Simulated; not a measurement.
System: NaF.

```yaml
crystal:
  lattice:
    - [0.00000, 2.32330, -2.32330]
    - [4.64660, 0.00000, 0.00000]
    - [0.00000, -2.32330, -2.32330]
  atoms:
    - { symbol: Na, position: [0.50000, 0.50000, 0.59685] }
    - { symbol: Na, position: [0.00000, 0.00000, 0.09685] }
    - { symbol: F, position: [0.50000, 0.00000, 0.50000] }
    - { symbol: F, position: [0.00000, 0.50000, 0.00000] }
```

Space group Imm2; changed on purpose from its base cell (atom 1 (Na) moved by (-0.225, -0.225) A along y and z); not relaxed (largest force 0.8 eV/Å); computed pressure about 2 GPa in this cell.

Level of theory: DFT PBEsol, scalar-relativistic, plane waves, PAW.

> What will maps of the valence pseudo-density and electron localisation function show?

Na–F (2.34 Å): the density is about 0.14 e/Å³ at the midpoint; the ELF is about 0.05 at the midpoint: a closed-shell, largely ionic contact.

> Does the calculation give a band gap?

It is gapped, with a Kohn–Sham gap of 6.1 eV on the k-point mesh, an upper bound to the gap of this method.

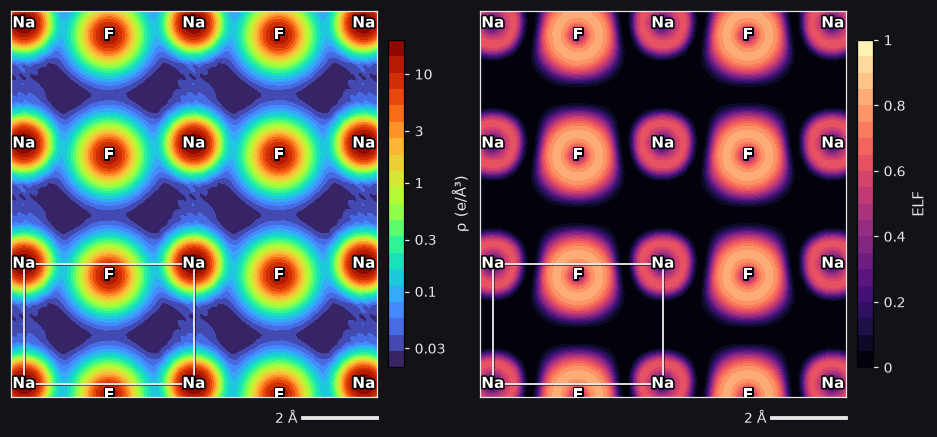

Computed valence pseudo-density and electron localisation function on the (100) plane of the conventional cell, in this order. 

Core electrons are frozen (PAW), and the valence fields are smoothed inside the atomic spheres.

Timing: the PBEsol single point behind this (2 atoms in its input) needed 2.9 s of wall time on one thread of Arm Neoverse V2, with a peak memory of 0.29 GiB. Launch command: `dft run input.yaml --threads 1 --pin off --max-ram 2560MiB --backend cpu --events-out ev --progress --plain --runs-dir out`. The host was shared with other jobs. The program was a development build.
